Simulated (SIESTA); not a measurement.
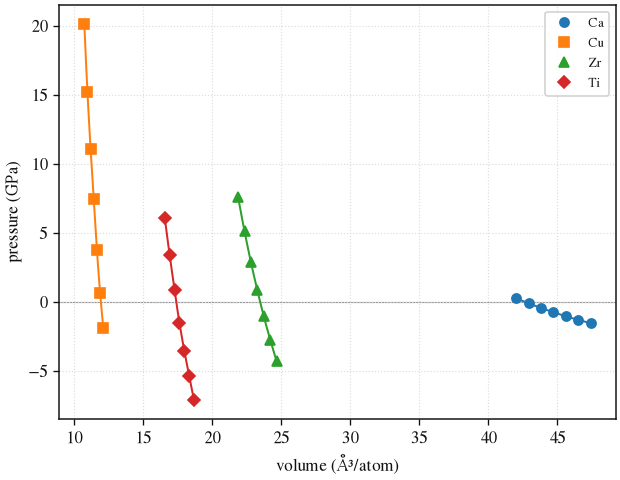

The plot gives the computed pressure against volume, with one curve for each element, for Ca, Cu, Ti and Zr (all in space group P6_3/mmc (No. 194)).

How it was computed, with SIESTA 5.4.2: DFT in numerical atomic orbitals with pseudopotentials, no spin polarisation; energies at scaled volumes of the given cell, shape and fractions fixed, counted from the fit's minimum, third-order Birch-Murnaghan fit. Level: PBE.

- occupations: Fermi–Dirac
- smearing width: 0.05 eV

Settings that differ: Ca: k mesh 8×8×4, potentials PseudoDojo-0.4-standard,-converted-to PSML,-two-zetas-on-semicore-shells; Cu: k mesh 12×12×7, potentials PseudoDojo-0.4-standard,-converted-to PSML,-two-zetas-on-semicore-shells; Zr: k mesh 9×9×5, potentials PseudoDojo-0.4-standard, converted-to-PSML; Ti: k mesh 10×10×6, potentials PseudoDojo-0.4-standard, converted-to-PSML.

Give the values behind the plot as a table.

Ca:
| volume (Å³/atom) | pressure (GPa) |
| --- | --- |
| 42.04 | 0.25 |
| 42.93 | −0.12 |
| 43.83 | −0.45 |
| 44.72 | −0.76 |
| 45.62 | −1.05 |
| 46.51 | −1.31 |
| 47.40 | −1.55 |

Cu:
| volume (Å³/atom) | pressure (GPa) |
| --- | --- |
| 10.75 | 20.14 |
| 10.98 | 15.16 |
| 11.21 | 11.04 |
| 11.44 | 7.43 |
| 11.66 | 3.74 |
| 11.89 | 0.65 |
| 12.12 | −1.87 |

Zr:
| volume (Å³/atom) | pressure (GPa) |
| --- | --- |
| 21.88 | 7.59 |
| 22.35 | 5.11 |
| 22.82 | 2.86 |
| 23.28 | 0.82 |
| 23.75 | −1.06 |
| 24.21 | −2.75 |
| 24.68 | −4.32 |

Ti:
| volume (Å³/atom) | pressure (GPa) |
| --- | --- |
| 16.58 | 6.07 |
| 16.93 | 3.38 |
| 17.28 | 0.87 |
| 17.64 | −1.51 |
| 17.99 | −3.53 |
| 18.34 | −5.36 |
| 18.69 | −7.13 |

Keep in mind: mulliken charges of long orbitals (Ca, Cu, Zr); short basis over semicore shells (Cu); the atomic fractions, and in a volume scan the shape, are frozen while scaling, which makes layered, chain and framework solids too stiff.
